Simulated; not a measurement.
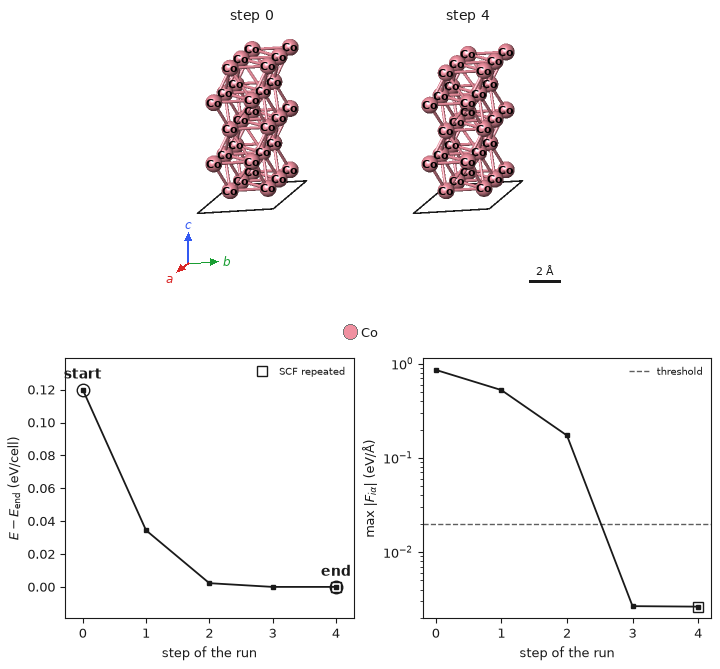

First and last geometry of a constrained relaxation of a slab of composition Co, with the history of the run. A ball-and-stick model of the 3 × 2 repeat of the cell, outlined in the plane, without the vacuum, seen slightly off an axis.

The slab is the (0 0 1) face of Co. The run lets the atoms move in a fixed cell, from this start: the (0 0 1) slab of Co, cut from the database cell, not relaxed. 2 atoms are held fixed.

Computed with Kohn-Sham DFT of a periodic cell, PBEsol, built-in PAW.

Input file:
```yaml
crystal:
  lattice:
    - [2.5190008694, 0.0, 0.0]
    - [-1.2595004347, 2.1815187451, 0.0]
    - [0.0, 0.0, 23.182]
  atoms:
    - { symbol: Co, position: [0.3333333333, 0.6666666666, 0.3235268743], spin: 2.0 }
    - { symbol: Co, position: [0.6666666667, 0.3333333334, 0.4117634371], spin: 2.0 }
    - { symbol: Co, position: [0.3333333333, 0.6666666666, 0.5], spin: 2.0 }
    - { symbol: Co, position: [0.6666666667, 0.3333333334, 0.5882365629], spin: 2.0 }
    - { symbol: Co, position: [0.3333333333, 0.6666666666, 0.6764731257], spin: 2.0 }
hamiltonian:
  xc: pbesol
  pseudopotentials: { kind: paw }
magnetization:
  spin_polarized: true
kpoints:
  mp_grid: { grid: [12, 12, 1] }
scf:
  occupations: { method: fermi_dirac, width: 0.05 }
output:
  forces: true
  eigenvalues: true
relax:
  f_tol: 0.02
  max_steps: 40
  constraints: [{ sites: [0, 1] }]
efield:
  axis: 3
  dipole_correction: true
  ramp_width: 0.04
```

Command:
```bash
dft run input.yaml --threads 4 --pin off --max-ram 11264MiB --backend cpu --events-out ev --progress --plain --runs-dir out
```

Q: Did the run converge, and what did it change?

A: It converged. Over 3 accepted moves (4 points after the start) the energy falls by 0.120 eV per cell of the calculation. The largest force component left free by the constraints goes from 0.86 to 0.0026 eV/Å. 1 step only repeated the SCF at the same geometry. The atom that moves furthest is a Co atom (0.32 Å along the normal (−c)). The cell doesn't change. Among the contacts that change: Co–Co 2.510 → 2.388 Å, Co–Co 2.510 → 2.431 Å, Co–Co 2.510 → 2.454 Å.

Limits of the set-up: only the magnetic order of this start and cell was tried (total moment 8.5 μB per cell).

Run time: the PBEsol relaxation behind this (5 atoms in its input) needed 50 s of wall time on 4 threads of Intel Xeon Platinum 8175M (Skylake/Cascade Lake), with a peak memory of 0.66 GiB. The host was shared with other jobs. The program was a development build.
